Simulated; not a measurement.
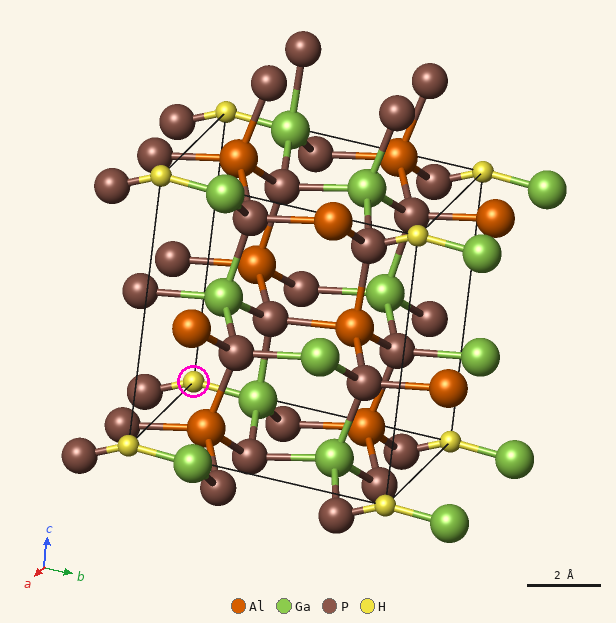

Ball-and-stick representation of a periodic structure, projected slightly off an axis. The frame is the simulation cell; atoms at its boundary are shown with their periodic copies. Atoms just outside the outline that bond to atoms inside are added.

Bonding distances used: Al–P up to 2.96 Å, Ga–H up to 2.09 Å, Ga–P up to 2.97 Å, H–P up to 1.68 Å (cut-off distances).

The composition is Al4Ga4P8H.

**What is Al bonded to?**

Four P in a distorted tetrahedral arrangement at about 2.4 Å.

**What element is marked by the ring, and how is it coordinated?**

It is the only hydrogen atom in the cell, bonded to one Ga and one P in a bent arrangement (about 1.9 Å to Ga, 1.4 Å to P).

**Describe the bonded network.**

The bonds build a three-dimensional framework.

The initial geometry was a structure listed in the Materials Project, repeated into a supercell with a point defect put in. Later steps of the study changed the cell or its atoms. It went into a calculation with the program.

Timing: a run of the PBE path search behind this (17 atoms in its input) needed 2.9 min of wall time on 4 threads of AMD EPYC 7B13 (Zen 3), with a peak memory of 2.2 GiB. The host was shared, so the time is rough. The program was a development build.
